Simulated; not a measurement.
# Single-point calculation, with input and output: Ge16H4CF4 (part 2 of 2)

The same run, continued: Ge16H4CF4 (slab, 25 atoms in the cell); DFT PBE+D3(BJ), scalar-relativistic, plane waves, PAW, no spin polarisation; cutoff 420 eV, 3×3×1 k-mesh, Gaussian smearing of 0.1 eV. The structure derives from an entry of the Crystallography Open Database. It belongs to a series of runs on one base structure; here: the whole at its places in the relaxed adsorbed structure.

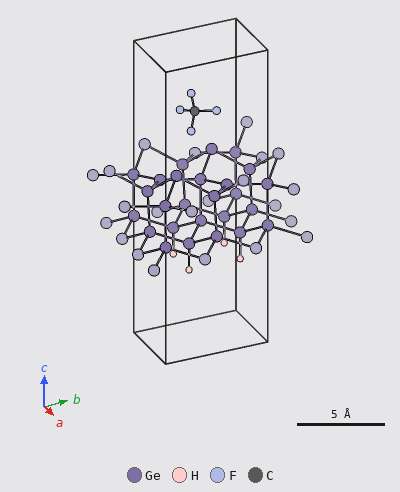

*The structure as given in the input (ball-and-stick view of the cell of the calculation, with the vacuum cut short, seen slightly off an axis; neighbours outside the cell are drawn fainter).*

### Output, continued
```
  k-point 1: bands = ["-31.1988", "-28.3110", "-28.2937", "-28.2889", "-25.7822", "-25.7812", "-25.7179", "-25.7173", "-25.7124", "-25.7110", "-25.6329", "-25.6290", "-25.6030", "-25.6019", "-25.4879", "-25.4851", "-25.4656", "-25.4650", "-25.4426", "-25.4424", "-25.4267", "-25.4247", "-25.4118", "-25.4103", "-25.3913", "-25.3853", "-25.3670", "-25.3630", "-25.3624", "-25.3516", "-25.3499", "-25.3409", "-25.3279", "-25.3237", "-25.3093", "-25.2936", "-25.2889", "-25.2823", "-25.2730", "-25.2690",
      "-25.2589", "-25.2575", "-25.2370", "-25.2351", "-25.2346", "-25.2324", "-25.2283", "-25.2233", "-25.2209", "-25.2173", "-25.2058", "-25.2035", "-25.2002", "-25.1965", "-25.1956", "-25.1894", "-25.1859", "-25.1775", "-25.1648", "-25.1605", "-25.1471", "-25.1451", "-25.1372", "-25.1325", "-25.1208", "-25.1204", "-25.1093", "-25.1028", "-25.0969", "-25.0962", "-25.0709", "-25.0702", "-25.0522", "-25.0509", "-24.8297", "-24.8290", "-24.8244", "-24.8189", "-24.7946", "-24.7928",
      "-24.7785", "-24.7735", "-24.7622", "-24.7553", "-14.8366", "-12.5754", "-12.4294", "-12.4024", "-12.3974", "-11.7545", "-11.3903", "-11.0187", "-10.9425", "-10.5690", "-9.9808", "-9.9487", "-8.8449", "-8.7521", "-8.7174", "-8.6921", "-8.2177", "-8.2037", "-8.1800", "-8.0065", "-7.6502", "-7.6227", "-7.2692", "-6.9808", "-6.9761", "-6.9532", "-6.6960", "-5.2395", "-4.8604", "-4.7437", "-4.7387", "-4.1330", "-4.0611", "-3.5654", "-3.5608", "-3.3637",
      "-3.3566", "-3.2300", "-3.0273", "-2.9006", "-2.7691", "-2.1870", "-2.0517", "-1.6205", "-1.5144", "-1.2868", "-0.6185", "-0.3032", "0.6107", "0.8669", "0.9155", "1.1742", "1.3556", "1.6583", "1.8210", "2.0123", "2.2042", "2.2285", "2.4932", "2.7235", "2.9702", "3.1925", "3.2105", "3.2603", "3.4916", "3.4985", "3.6125", "3.7180", "3.7991", "3.9283", "3.9871", "4.1559"]
  k-point 2: bands = ["-31.1988", "-28.3111", "-28.2937", "-28.2889", "-25.7822", "-25.7812", "-25.7179", "-25.7173", "-25.7124", "-25.7110", "-25.6329", "-25.6290", "-25.6030", "-25.6019", "-25.4879", "-25.4851", "-25.4656", "-25.4650", "-25.4426", "-25.4423", "-25.4267", "-25.4247", "-25.4118", "-25.4103", "-25.3913", "-25.3853", "-25.3670", "-25.3630", "-25.3625", "-25.3516", "-25.3499", "-25.3409", "-25.3279", "-25.3237", "-25.3093", "-25.2936", "-25.2889", "-25.2823", "-25.2730", "-25.2690",
      "-25.2589", "-25.2575", "-25.2370", "-25.2351", "-25.2346", "-25.2324", "-25.2283", "-25.2233", "-25.2209", "-25.2173", "-25.2058", "-25.2035", "-25.2002", "-25.1965", "-25.1956", "-25.1894", "-25.1859", "-25.1775", "-25.1648", "-25.1605", "-25.1471", "-25.1451", "-25.1372", "-25.1325", "-25.1208", "-25.1204", "-25.1093", "-25.1028", "-25.0969", "-25.0962", "-25.0709", "-25.0702", "-25.0522", "-25.0509", "-24.8297", "-24.8290", "-24.8244", "-24.8189", "-24.7946", "-24.7928",
      "-24.7785", "-24.7735", "-24.7622", "-24.7553", "-14.8366", "-12.5754", "-12.4295", "-12.4024", "-12.3975", "-11.7545", "-11.3903", "-11.0186", "-10.9425", "-10.5689", "-9.9808", "-9.9488", "-8.8451", "-8.7540", "-8.7152", "-8.6924", "-8.2179", "-8.2030", "-8.1803", "-8.0067", "-7.6501", "-7.6222", "-7.2692", "-6.9811", "-6.9761", "-6.9531", "-6.6963", "-5.2396", "-4.8606", "-4.7437", "-4.7386", "-4.1330", "-4.0612", "-3.5653", "-3.5606", "-3.3635",
      "-3.3567", "-3.2301", "-3.0273", "-2.9006", "-2.7692", "-2.1871", "-2.0514", "-1.6204", "-1.5145", "-1.2867", "-0.6189", "-0.3036", "0.6110", "0.8671", "0.9156", "1.1742", "1.3552", "1.6585", "1.8215", "2.0122", "2.2038", "2.2286", "2.4931", "2.7237", "2.9698", "3.1929", "3.2106", "3.2603", "3.4915", "3.4986", "3.6125", "3.7179", "3.7991", "3.9288", "3.9869", "4.1563"]
  k-point 4: bands = ["-31.1988", "-28.3110", "-28.2937", "-28.2889", "-25.7825", "-25.7809", "-25.7177", "-25.7171", "-25.7133", "-25.7105", "-25.6306", "-25.6212", "-25.6085", "-25.6080", "-25.4916", "-25.4729", "-25.4716", "-25.4711", "-25.4404", "-25.4341", "-25.4335", "-25.4288", "-25.4073", "-25.4072", "-25.3965", "-25.3868", "-25.3675", "-25.3625", "-25.3543", "-25.3538", "-25.3509", "-25.3396", "-25.3265", "-25.3261", "-25.3124", "-25.2949", "-25.2835", "-25.2795", "-25.2742", "-25.2669",
      "-25.2644", "-25.2564", "-25.2477", "-25.2335", "-25.2320", "-25.2301", "-25.2281", "-25.2198", "-25.2197", "-25.2138", "-25.2077", "-25.2050", "-25.2001", "-25.1964", "-25.1943", "-25.1935", "-25.1840", "-25.1705", "-25.1701", "-25.1560", "-25.1503", "-25.1453", "-25.1416", "-25.1278", "-25.1211", "-25.1202", "-25.1115", "-25.1001", "-25.0975", "-25.0964", "-25.0714", "-25.0712", "-25.0547", "-25.0522", "-24.8313", "-24.8294", "-24.8243", "-24.8131", "-24.7950", "-24.7934",
      "-24.7769", "-24.7713", "-24.7680", "-24.7545", "-14.8366", "-12.5821", "-12.4297", "-12.4022", "-12.3974", "-11.7213", "-11.3454", "-11.0901", "-10.9832", "-10.5757", "-10.0762", "-9.8558", "-8.7331", "-8.7088", "-8.6281", "-8.6265", "-8.2247", "-8.1998", "-8.1899", "-8.1526", "-7.7914", "-7.5456", "-7.3874", "-6.9809", "-6.9745", "-6.9529", "-6.6229", "-5.2667", "-4.8629", "-4.7879", "-4.6313", "-4.3398", "-3.9539", "-3.7729", "-3.6704", "-3.4179",
      "-3.3429", "-2.9736", "-2.9260", "-2.9211", "-2.6691", "-2.1899", "-1.8892", "-1.7311", "-1.4843", "-1.2317", "-0.4522", "-0.3145", "0.7070", "0.8168", "0.8369", "1.0597", "1.3024", "1.5762", "1.7470", "1.9370", "2.0590", "2.6046", "2.6432", "2.7418", "2.9255", "3.0946", "3.1049", "3.2321", "3.2762", "3.4019", "3.5894", "3.7977", "3.8569", "3.8660", "3.9772", "4.1418"]
```

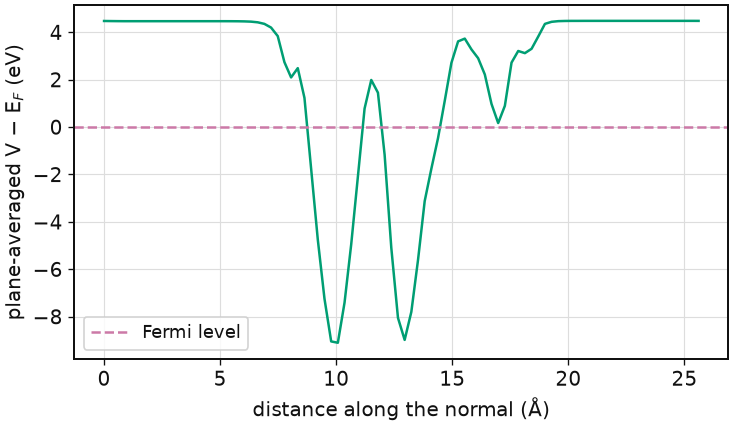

*Plane average of the electrostatic potential energy of an electron across the cell, from the Fermi level.*

The vacuum level lies 4.48 eV above the Fermi level.

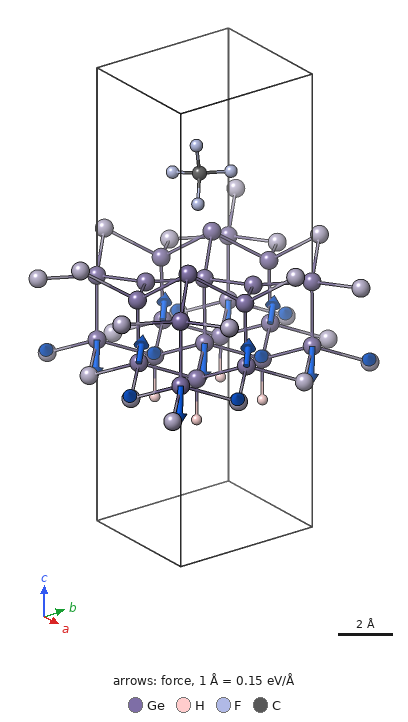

*Forces on the atoms as blue arrows (ball-and-stick view of the cell of the calculation, with the vacuum cut short, seen slightly off an axis; neighbours outside the cell are drawn fainter); the smallest are left out.*

The largest act on Ge5 (0.24 eV/Å); Ge8 (0.23 eV/Å); Ge6, Ge7 (0.20 eV/Å); Ge2, Ge3 (0.11 eV/Å). Atoms are counted from 1 in the order of the input and aren't labelled in the picture. The geometry is not a stationary point of this energy.

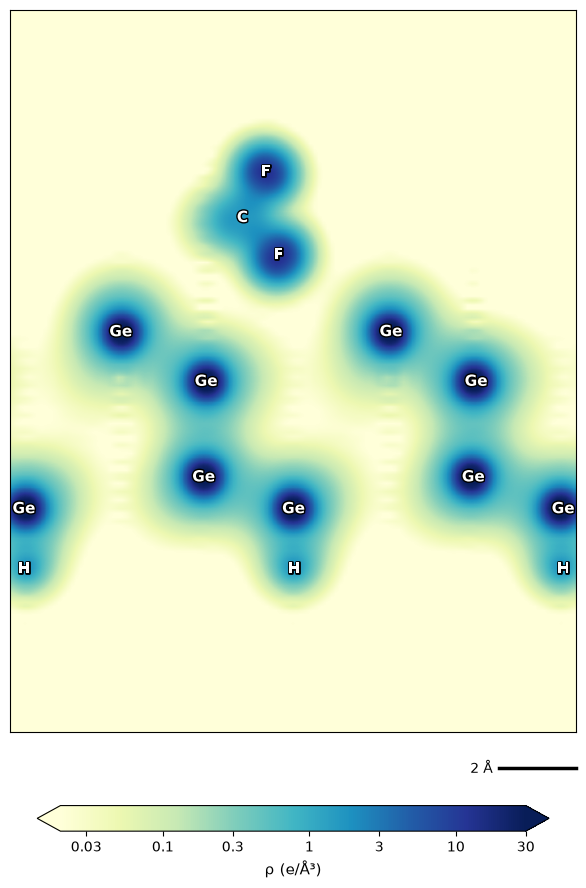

*Valence pseudo-density on the (110) plane of the calculation cell, a cut from vacuum to vacuum.*

Atoms in the plane: Ge, H, C and F. C–F (1.34 Å): the density is about 2.4 e/Å³ at the midpoint. Ge–H (1.56 Å): ρ is about 0.95 e/Å³ halfway. Ge–Ge (2.47 Å): ρ at the midpoint is about 0.5 e/Å³. Ge–Ge (2.55 Å): ρ is about 0.41 e/Å³ halfway. The density dies away to nearly zero in the vacuum. In a PAW calculation such maps are meaningful between the atoms, not at the nuclei.

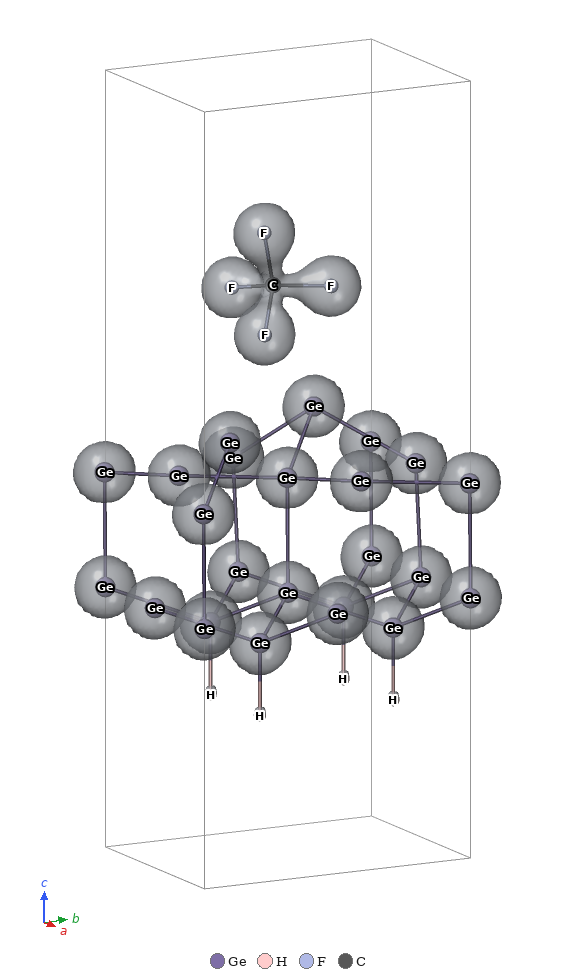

*Isosurface of the valence charge density (pseudo) at 1.5 e/Å³ (grey), seen slightly off an axis. Sticks mark near contacts.*

At this value the density breaks into separate islands; it holds about 65 % of the electrons treated as valence (semicore included). It is pinched off along the Ge–H (1.56 Å), Ge–Ge (2.44 Å) and Ge–Ge (2.54 Å) contacts. On the grid the lowest density along these lines, outside the cores, is 2.3 e/Å³ (C–F, 1.33 Å), 0.87 e/Å³ (Ge–H, 1.56 Å), 0.49 e/Å³ (Ge–Ge, 2.44 Å) and 0.42 e/Å³ (Ge–Ge, 2.54 Å).

### Summary

| quantity | value |
| --- | --- |
| outcome | converged |
| electrons treated | 260 |
| free energy | −72264.9678 eV |
| vacuum level above the Fermi level, top face | 4.48 eV |
| vacuum level above the Fermi level, bottom face | 4.47 eV |
| Fermi energy | −0.915 eV |
| gap on the k-point mesh | 0.14 eV |
| work function (upper face) | 4.48 eV |
| largest force (length of the vector) | 0.235 eV/Å |
| hardware | 4 threads of AMD EPYC (Zen 3), 32 GiB of memory available, shared host |
| wall time | 47 s (CPU time 3.1 min) |
| peak memory | 4.1 GiB |
